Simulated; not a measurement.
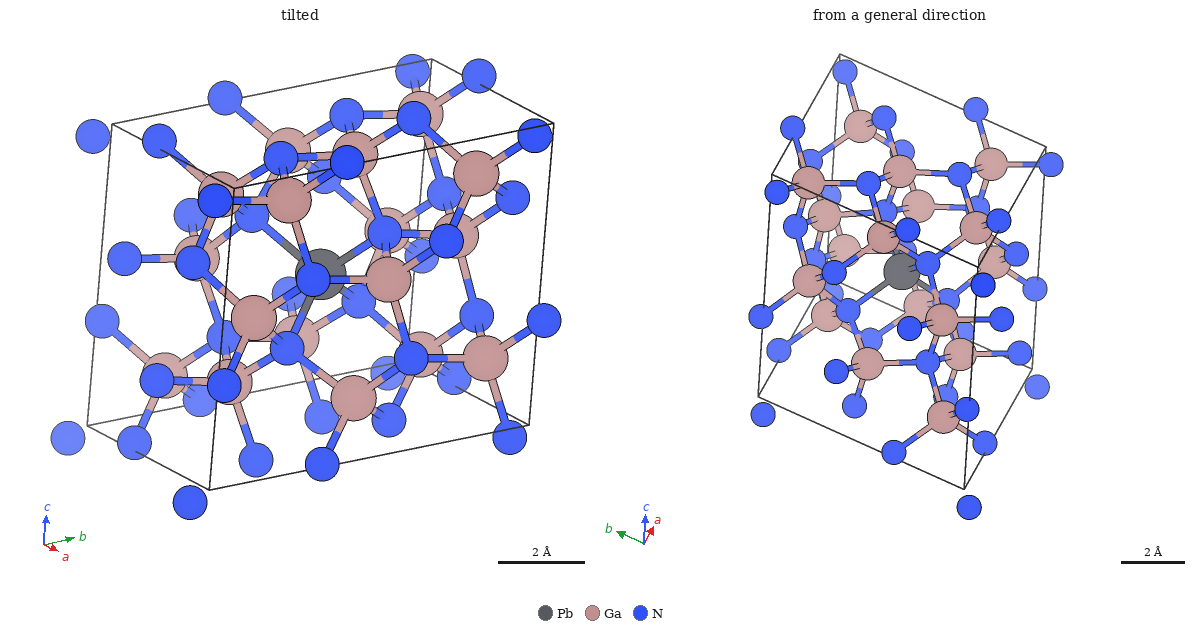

The image is a ball-and-stick drawing of a crystal, viewed slightly off an axis and from a general direction. The box is the supercell; atoms on or close to its faces, edges and corners are drawn wherever they repeat. The host is GaN, in a cell of 36 sites, and the cell carries a charge of +1.

How does this supercell depart from the perfect host?

Answer. Lead on a gallium site (a substitutional impurity). It is bonded to four N in a tetrahedral arrangement at about 2.1 Å.

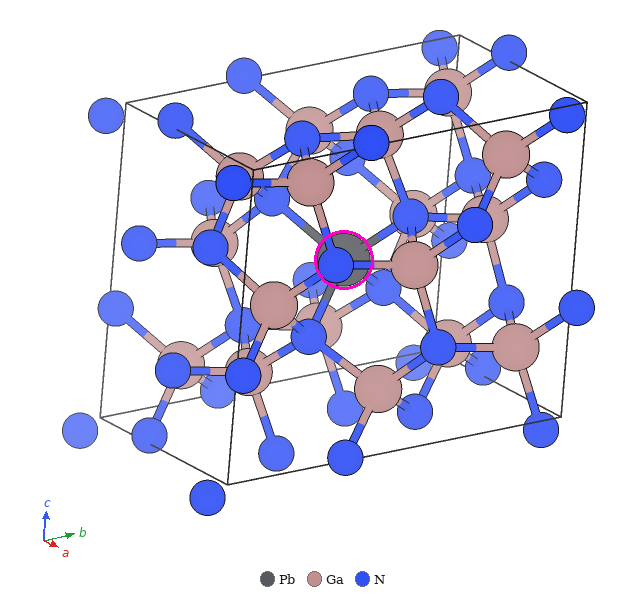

The same cell with a ring at the defect's site.

The atoms were relaxed in the host's cell with DFT PBE, scalar-relativistic, plane waves, PAW.

Time and hardware: the PBE relaxation behind this (36 atoms in its input) took 34 s on 8 threads of Arm Neoverse V1, with a peak memory of 1.2 GiB. The machine was shared, so the time is rough. The program was a development build.
